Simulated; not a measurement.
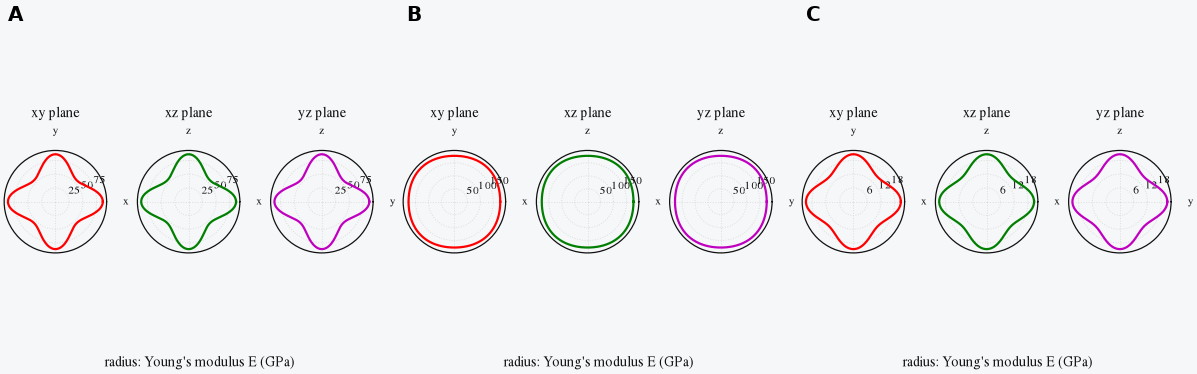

Each panel shows the Young's modulus as a function of direction in the xy, xz and yz planes for one of these solids: BaS, Fm-3m (No. 225), 32.6 Å³/atom; CaO, Fm-3m (No. 225), 13.9 Å³/atom; CsI, Pm-3m (No. 221), 47.6 Å³/atom.

Method: plane-wave DFT, no spin polarisation; elastic constants in Voigt order on the axes of the given cell. Level: PBEsol.

### Which panel belongs to which solid?

A is BaS (E along x, y, z: 86.3, 86.3, 86.3 GPa); B is CaO (E along x, y, z: 177, 177, 177 GPa); C is CsI (E along x, y, z: 20.6, 20.6, 20.6 GPa).

Run times: 3 timed runs behind this (PBEsol elastic-constant) needed 2.9 to 11 s of wall time each, on 2 threads of Arm Neoverse V1 or Intel Xeon at 2.5 GHz (Skylake/Cascade Lake). Shared hosts; development build.
